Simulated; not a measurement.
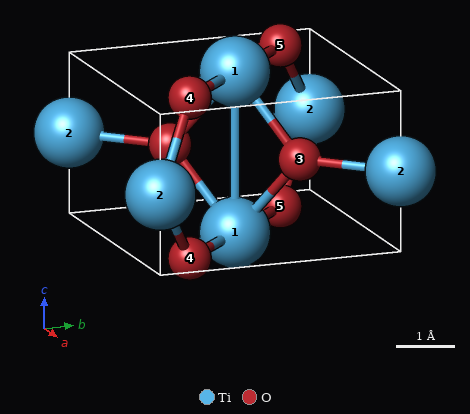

Figure 1. The starting structure (ball-and-stick view of the cell of the calculation, seen slightly off an axis; atoms are numbered from 1 in the order of the input). Near neighbours in the crystal (not all of them lie inside the picture): Ti has 6 O at 1.92 to 1.94 Å and 2 Ti at 2.92 Å; O has 3 Ti at 1.92 to 1.94 Å.

# Geometry relaxation, with input and output: TiO2 (part 1 of 2)

- system: TiO2 (P4₂/mnm, 6 atoms in the cell)
- method: DFT, PBE, plane waves, PAW, Ueff = 4 eV on Ti d, no spin polarisation

The structure derives from a Materials Project entry. Some settings of this run were made unusual or wrong on purpose. Figures and captions count atoms from 1; the log counts them from 0 in places.

**What the program printed**
```
The last accepted step is kept in [file] (removed where the run ends without a failure and the disk answers)
Ti: projections on atomic orbitals take those of the free atom [Ne] 3s2 3p6 3d2 4s2, of charge +0.00 (hamiltonian.pseudopotentials.projection_atoms); the dataset's partial waves leave at most 4.1e-7 of an orbital's norm unspanned inside its sphere
O: projections on atomic orbitals take those of the free atom [He] 2s2 2p4, of charge +0.00 (hamiltonian.pseudopotentials.projection_atoms); the dataset's partial waves leave at most 1.9e-8 of an orbital's norm unspanned inside its sphere
Engine: dft, aarch64-unknown-linux-gnu
Pseudopotentials: kind: paw
Pseudopotential: Ti, paw, valence charge 12, recommended cutoff 420 eV (normal), Ti.paw
Pseudopotential: O, paw, valence charge 6, recommended cutoff 420 eV (normal), O.paw
Functional definition: PBE
  parameter kappa = 0.804
  parameter beta = 0.06672455060314922
  exchange = pbe_x(kappa = kappa, mu = beta*pi^2/3)
  correlation = pbe_c(beta = beta)
Crystal: 6 atoms, lattice volume = 59.077 Å³
Basis set: ecut = 420 eV, 1161 PW (Γ), exchange–correlation on 64×64×40 points (8 copies of the dense FFT grid, shifted against one another)
Bands: 30, of which v1, the nominal top of the filled ones, is band 24 counted from 1 (23 counted from 0)
Symmetry: 16 space group operations
Space group: P42/mnm (ITA 136), of the structure as read, at distance tolerance 3.9e-5 Å
k-points: 60 of 360
Non-local potential: Ti, projectors of the file, l = 0: 3, l = 1: 2, l = 2: 3, l = 3: 1
Non-local potential: O, projectors of the file, l = 0: 2, l = 1: 2, l = 2: 1
PAW form: soft (Blöchl's): semilocal exchange-correlation on the pseudo side does not see the compensation charge
PAW one-centre angular grid: Ti, 590 points (default); XC on 64 Gauss nodes
PAW one-centre angular grid: O, 110 points (default); XC on 64 Gauss nodes
Initial density: superposition of atomic densities (chi_scale 0.1, normalization cell, long waves of neutral atoms under a Hubbard term (reshape's long-wave potential 0.00 eV rms, cloud 2.26 Å wide))
Initial wavefunctions: pseudopotential atomic-orbital guess
Functional: x = pbe(κ = 0.804, μ = 0.2195149727645171), c = pbe(β = 0.06672455060314922)
SCF iter   1: F=—  HF=-7271.295588 eV  |F-HF|=—  |Δ(HF+E_count)|=         —  Δρ=1.06e-1  dr2=6.56e0  ethr=3.10e-3  ⟨swp⟩=5.6  Hψ=7287  notcnv=0
preconditioner: auto → Resta (q_TF=auto, 2.635 Å⁻¹)  ε∞=7.2  [insulator: Δε(μ)=3.420 eV  Ē_g=10.969 eV  σ=0.020 eV  W_gap=1.00  n_scr=18 (ndim 8)  ℏωp=27.3 eV  f_vac=0.000  D(μ)=0.00/eV (n_scr^D=0)  ε∞_Penn≈7.2]
SCF iter   2: F=—  HF=-7270.337938 eV  |F-HF|=—  |Δ(HF+E_count)|=   9.58e-1  Δρ=5.24e-2  dr2=9.60e-1  ethr=3.10e-3  ⟨swp⟩=2.7  Hψ=3588  notcnv=0  defer=92
SCF iter   3: F=—  HF=-7270.306523 eV  |F-HF|=—  |Δ(HF+E_count)|=   3.14e-2  Δρ=2.56e-2  dr2=2.86e-1  ethr=2.00e-3  ⟨swp⟩=2.0  Hψ=2674  notcnv=0  defer=92
SCF iter   4: F=—  HF=-7270.356911 eV  |F-HF|=—  |Δ(HF+E_count)|=   5.04e-2  Δρ=7.67e-3  dr2=3.58e-2  ethr=5.96e-4  ⟨swp⟩=2.0  Hψ=2618  notcnv=0  defer=92
SCF iter   5: F=—  HF=-7270.361687 eV  |F-HF|=—  |Δ(HF+E_count)|=   4.78e-3  Δρ=1.64e-3  dr2=2.51e-3  ethr=7.47e-5  ⟨swp⟩=2.4  Hψ=2991  notcnv=0  defer=92
SCF iter   6: F=—  HF=-7270.363002 eV  |F-HF|=—  |Δ(HF+E_count)|=   1.31e-3  Δρ=3.96e-4  dr2=9.03e-5  ethr=5.22e-6  ⟨swp⟩=2.0  Hψ=2974  notcnv=0  defer=92
SCF iter   7: F=—  HF=-7270.363046 eV  |F-HF|=—  |Δ(HF+E_count)|=   4.40e-5  Δρ=8.66e-5  dr2=4.64e-6  ethr=1.88e-7  ⟨swp⟩=2.1  Hψ=2524  notcnv=0  defer=92
SCF iter   8: F=—  HF=-7270.363046 eV  |F-HF|=—  |Δ(HF+E_count)|=   6.35e-7  Δρ=4.32e-5  dr2=1.10e-6  ethr=9.66e-9  ⟨swp⟩=2.1  Hψ=2976  notcnv=0  defer=92
SCF iter   9: F=—  HF=-7270.363046 eV  |F-HF|=—  |Δ(HF+E_count)|=   3.46e-8  Δρ=4.64e-6  dr2=1.31e-8  ethr=2.29e-9  ⟨swp⟩=2.1  Hψ=2432  notcnv=0  defer=92
SCF iter  10: F=—  HF=-7270.363046 eV  |F-HF|=—  |Δ(HF+E_count)|=   8.75e-9  Δρ=1.42e-6  dr2=1.13e-9  ethr=2.73e-11  ⟨swp⟩=2.0  Hψ=2556  notcnv=0  defer=92
SCF iter  11: F=—  HF=-7270.363046 eV  |F-HF|=—  |Δ(HF+E_count)|=  1.41e-10  Δρ=9.65e-8  dr2=3.45e-12  ethr=2.35e-12  ⟨swp⟩=2.6  Hψ=3168  notcnv=0  defer=92
SCF iter  12: F=—  HF=-7270.363046 eV  |F-HF|=—  |Δ(HF+E_count)|=  8.19e-12  Δρ=1.82e-8  dr2=1.02e-13  ethr=7.18e-15 (applied; sched 1.00e-12)  ⟨swp⟩=2.0  Hψ=2788  notcnv=0  defer=92
SCF iter  13: F=—  HF=-7270.363046 eV  |F-HF|=—  |Δ(HF+E_count)|=  1.82e-12  Δρ=2.71e-9  dr2=2.42e-15  ethr=2.13e-16 (applied; sched 1.00e-12)  ⟨swp⟩=2.0  Hψ=3090  notcnv=0  defer=92
SCF iter  14: F=—  HF=-7270.363046 eV  |F-HF|=—  |Δ(HF+E_count)|=  1.82e-12  Δρ=1.20e-9  dr2=4.67e-16  ethr=5.05e-18 (applied; sched 1.00e-12)  ⟨swp⟩=2.0  Hψ=3120  notcnv=0  defer=92
SCF iter  15: F=—  HF=-7270.363046 eV  |F-HF|=—  |Δ(HF+E_count)|=  1.82e-12  Δρ=2.78e-10  dr2=3.82e-17  ethr=9.73e-19 (applied; sched 1.00e-12)  ⟨swp⟩=2.0  Hψ=2668  notcnv=0  defer=92
SCF iter  16: F=—  HF=-7270.363046 eV  |F-HF|=—  |Δ(HF+E_count)|=  1.82e-12  Δρ=4.82e-11  dr2=1.26e-18  ethr=9.19e-19 (applied; sched 1.00e-12)  ⟨swp⟩=1.0  Hψ=1708  notcnv=0  defer=92
SCF iter  17: F=—  HF=-7270.363046 eV  |F-HF|=—  |Δ(HF+E_count)|=  9.09e-13  Δρ=1.40e-11  dr2=1.18e-19  ethr=9.19e-19 (applied; sched 1.00e-12)  ⟨swp⟩=1.0  Hψ=1708  notcnv=0  defer=92
SCF iter  18: F=—  HF=-7270.363046 eV  |F-HF|=—  |Δ(HF+E_count)|=  9.09e-13  Δρ=5.21e-12  dr2=1.53e-20  ethr=9.19e-19 (applied; sched 1.00e-12)  ⟨swp⟩=1.0  Hψ=1708  notcnv=0  defer=92
SCF iter  19: F=-7270.363046 eV  HF=-7270.363046 eV  |F-HF|=9.09e-13  |Δ(HF+E_count)|=  9.09e-13  Δρ=2.75e-12  dr2=4.30e-21  ethr=1.00e-12  ⟨swp⟩=6.3  Hψ=3341  notcnv=0
SCF 1 converged in 19 iterations: F = -7270.363046 eV  dr2 = 4.30e-21
  greatest PAW one-centre occupation: 0.999 electrons in one spin orbital (limit 2), on the Ti atom at site 1 (counted from 0), in its partial waves of l = 0
relax step   1: F+E_penalty+E_count = -7270.36304625 eV  Δ(F+E_penalty+E_count) = +0.000e0 eV  max|allowed force component| = 1.527e-1 eV/Å  Δτ_max = 0.0000 Å  (19 SCF iters, accepted)
Initial density: handed on by an earlier stage of this run
Initial wavefunctions: those handed on with the density
iter 1 solved again at ethr=5.22e-7 eV; its pass at ethr=3.10e-3 eV (dr2=2.51e-4 eV) is discarded
SCF iter   1: F=—  HF=-7270.365638 eV  |F-HF|=—  |Δ(HF+E_count)|=         —  Δρ=6.68e-4  dr2=2.54e-4  ethr=5.22e-7  ⟨swp⟩=1.8  Hψ=5149  notcnv=0  defer=92
preconditioner: auto → Resta (q_TF=auto, 2.635 Å⁻¹)  ε∞=8.2  [insulator: Δε(μ)=2.443 eV  Ē_g=10.179 eV  σ=0.020 eV  W_gap=1.00  n_scr=18 (ndim 8)  ℏωp=27.3 eV  f_vac=0.008  D(μ)=0.00/eV (n_scr^D=0)  ε∞_Penn≈8.2]
SCF iter   2: F=—  HF=-7270.365582 eV  |F-HF|=—  |Δ(HF+E_count)|=   5.55e-5  Δρ=3.73e-4  dr2=8.73e-5  ethr=5.22e-7  ⟨swp⟩=1.0  Hψ=1708  notcnv=0  defer=92
SCF iter   3: F=—  HF=-7270.365553 eV  |F-HF|=—  |Δ(HF+E_count)|=   2.89e-5  Δρ=1.08e-4  dr2=5.81e-6  ethr=1.82e-7  ⟨swp⟩=2.0  Hψ=2668  notcnv=0  defer=92
SCF iter   4: F=—  HF=-7270.365554 eV  |F-HF|=—  |Δ(HF+E_count)|=   1.97e-7  Δρ=4.96e-5  dr2=1.12e-6  ethr=1.21e-8  ⟨swp⟩=2.4  Hψ=2878  notcnv=0  defer=92
SCF iter   5: F=—  HF=-7270.365554 eV  |F-HF|=—  |Δ(HF+E_count)|=   4.19e-7  Δρ=1.51e-5  dr2=1.23e-7  ethr=2.33e-9  ⟨swp⟩=2.1  Hψ=2298  notcnv=0  defer=92
SCF iter   6: F=—  HF=-7270.365554 eV  |F-HF|=—  |Δ(HF+E_count)|=   1.48e-8  Δρ=4.04e-6  dr2=1.19e-8  ethr=2.56e-10  ⟨swp⟩=2.9  Hψ=3340  notcnv=0  defer=92
SCF iter   7: F=—  HF=-7270.365554 eV  |F-HF|=—  |Δ(HF+E_count)|=   3.36e-9  Δρ=8.11e-7  dr2=4.51e-10  ethr=2.48e-11  ⟨swp⟩=2.0  Hψ=2522  notcnv=0  defer=92
SCF iter   8: F=—  HF=-7270.365554 eV  |F-HF|=—  |Δ(HF+E_count)|=  4.38e-10  Δρ=1.62e-7  dr2=1.49e-11  ethr=9.39e-13 (applied; sched 1.00e-12)  ⟨swp⟩=2.0  Hψ=2668  notcnv=0  defer=92
SCF iter   9: F=—  HF=-7270.365554 eV  |F-HF|=—  |Δ(HF+E_count)|=  1.27e-11  Δρ=2.90e-8  dr2=4.11e-13  ethr=3.11e-14 (applied; sched 1.00e-12)  ⟨swp⟩=2.0  Hψ=2477  notcnv=0  defer=92
SCF iter  10: F=—  HF=-7270.365554 eV  |F-HF|=—  |Δ(HF+E_count)|=  9.09e-13  Δρ=5.36e-9  dr2=1.27e-14  ethr=8.56e-16 (applied; sched 1.00e-12)  ⟨swp⟩=2.0  Hψ=2565  notcnv=0  defer=92
SCF iter  11: F=—  HF=-7270.365554 eV  |F-HF|=—  |Δ(HF+E_count)|=  2.73e-12  Δρ=1.75e-9  dr2=1.81e-15  ethr=2.65e-17 (applied; sched 1.00e-12)  ⟨swp⟩=2.1  Hψ=2984  notcnv=0  defer=92
SCF iter  12: F=—  HF=-7270.365554 eV  |F-HF|=—  |Δ(HF+E_count)|=  1.82e-12  Δρ=3.47e-10  dr2=4.49e-17  ethr=3.77e-18 (applied; sched 1.00e-12)  ⟨swp⟩=2.1  Hψ=2519  notcnv=0  defer=92
SCF iter  13: F=—  HF=-7270.365554 eV  |F-HF|=—  |Δ(HF+E_count)|=    0.00e0  Δρ=1.24e-10  dr2=7.33e-18  ethr=9.19e-19 (applied; sched 1.00e-12)  ⟨swp⟩=1.0  Hψ=1708  notcnv=0  defer=92
SCF iter  14: F=—  HF=-7270.365554 eV  |F-HF|=—  |Δ(HF+E_count)|=    0.00e0  Δρ=1.40e-11  dr2=8.67e-20  ethr=9.19e-19 (applied; sched 1.00e-12)  ⟨swp⟩=1.0  Hψ=1708  notcnv=0  defer=92
SCF iter  15: F=—  HF=-7270.365554 eV  |F-HF|=—  |Δ(HF+E_count)|=  9.09e-13  Δρ=5.83e-12  dr2=1.75e-20  ethr=1.00e-12  ⟨swp⟩=4.2  Hψ=2908  notcnv=0
SCF iter  16: F=-7270.365554 eV  HF=-7270.365554 eV  |F-HF|=9.09e-13  |Δ(HF+E_count)|=  9.09e-13  Δρ=2.18e-12  dr2=2.27e-21  ethr=1.00e-12  ⟨swp⟩=1.0  Hψ=2040  notcnv=0
SCF 2 converged in 16 iterations: F = -7270.365554 eV  dr2 = 2.27e-21
relax step   2: F+E_penalty+E_count = -7270.36555403 eV  Δ(F+E_penalty+E_count) = -2.508e-3 eV  max|allowed force component| = 8.129e-2 eV/Å  Δτ_max = 0.0038 Å  (16 SCF iters, accepted)
```

Time and hardware: the run behind this (6 atoms in its input) took 35 s of wall time on one thread of Arm Neoverse V2, with a peak memory of 0.44 GiB. Launch command: `dft run input.yaml --threads 1 --pin off --max-ram 2560MiB --backend cpu --events-out ev --progress --plain --runs-dir out`. The host was shared, so the time is rough. The program was a development build.
